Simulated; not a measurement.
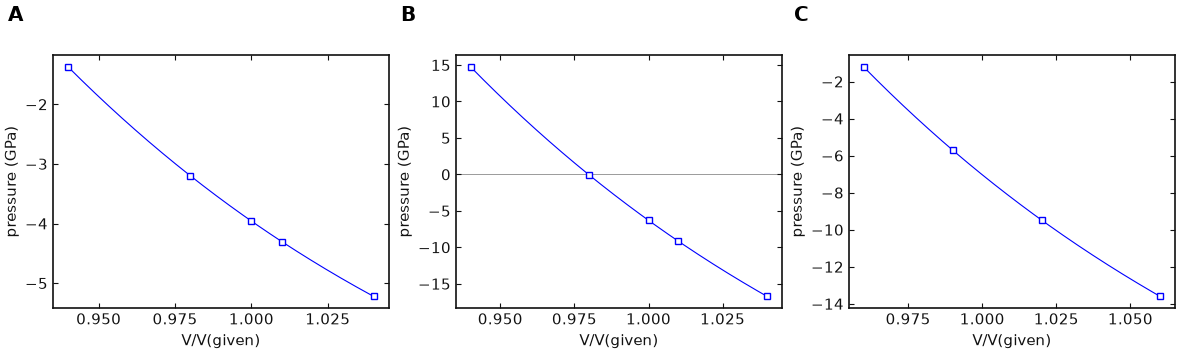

Each panel shows the pressure against V/V(given) for one of these solids: HfIr₃, Pm-3m (No. 221), 15.1 Å³/atom; SrGaSnH, P3m1 (No. 156), 22.6 Å³/atom; ZnO, P6_3mc (No. 186), 11.9 Å³/atom.

Computed with an electronic-structure code: periodic Kohn-Sham DFT of a crystal at fixed atoms, scaled to the stated factor times the given cell; pressure positive in compression, energy less spherical unpolarised free atoms. Level: LDA.

Question: Match the panels to the solids.

Answer: A is SrGaSnH (pressure from −5.222 GPa to −1.374 GPa); B is HfIr₃ (pressure from −16.7 GPa to 14.7 GPa); C is ZnO (pressure from −13.6 GPa to −1.2 GPa).

For HfIr₃, limits of the calculation: PAW files made with PBE; field gradient without spin-orbit coupling on heavy atoms; no gap: field gradients move with the k mesh; no spin-orbit coupling on heavy atoms.

For SrGaSnH, limits of the calculation: field gradient without spin-orbit coupling on heavy atoms; small gap, it may come from the mesh; the volumes run don't bracket the minimum of the energy, so any equilibrium value is extrapolated; the atomic fractions, and in a volume scan the shape, are frozen while scaling, which makes layered, chain and framework solids too stiff.

For ZnO, limits of the calculation: the volumes run don't bracket the minimum of the energy, so any equilibrium value is extrapolated; the atomic fractions, and in a volume scan the shape, are frozen while scaling, which makes layered, chain and framework solids too stiff.

Run times: 14 timed runs behind this (inputs of 4 atoms) took 5.8 to 30 s of wall time each (median 7.6 s), on one thread of AMD EPYC 9R45 (Zen 5) or Intel Xeon 6975P-C (Granite Rapids). Launch command: `dft run input.yaml --threads 1 --pin off --max-ram 4096MiB --backend cpu --events-out ev --progress --plain --runs-dir out`. The hosts were shared with other jobs. The program was a development build.
